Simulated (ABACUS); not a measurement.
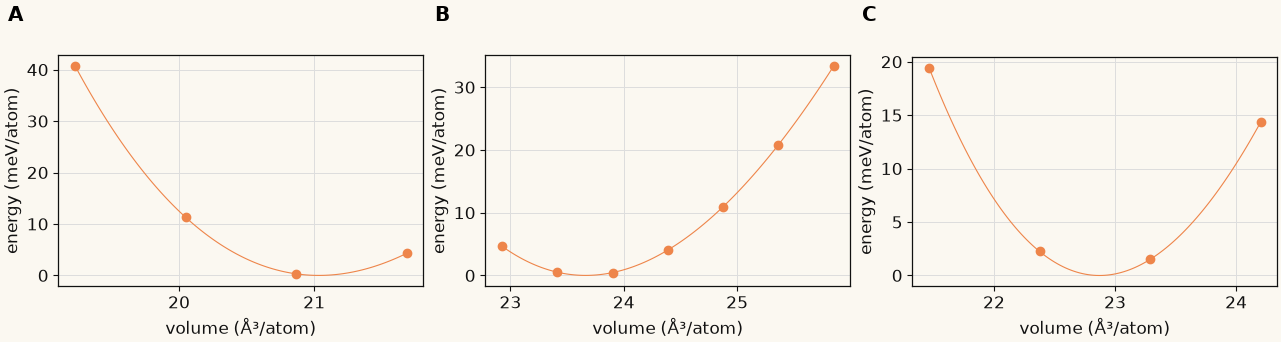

Each panel shows the energy against volume for one of these solids: Ge, P6_3/mmc (No. 194); P, Cmce (No. 64); SnS, Fm-3m (No. 225).

How it was computed, with ABACUS 3.10.1: DFT in plane waves or numerical atomic orbitals with pseudopotentials, no spin polarisation; energies at scaled volumes of the given cell, shape and fractions fixed, counted from the fit's minimum, third-order Birch-Murnaghan fit. Level: PBEsol.

Which panel belongs to which solid?

Answer. A is P (energy from 0.30 meV/atom to 40.73 meV/atom, V0 21.03 Å³/atom, B0 72.1 GPa); B is SnS (energy from 0.45 meV/atom to 33.40 meV/atom, V0 23.66 Å³/atom, B0 61.4 GPa); C is Ge (energy from 1.51 meV/atom to 19.45 meV/atom, V0 22.87 Å³/atom, B0 65 GPa).

For Ge, limits of the calculation: the atomic fractions, and in a volume scan the shape, are frozen while scaling, which makes layered, chain and framework solids too stiff.

For P, limits of the calculation: home made orbitals; the atomic fractions, and in a volume scan the shape, are frozen while scaling, which makes layered, chain and framework solids too stiff.

Timing: 16 of the runs behind this (PBEsol equation of state; inputs of 2 to 4 atoms) needed 5 to 36 s of wall time each (median 13 s), on 4 MPI ranks of various AMD EPYC and Intel Xeon processors. Launch command of the longest: `OMP_NUM_THREADS=1 mpirun -np 4 abacus > log`. The hosts were shared with other jobs, which can slow a run.
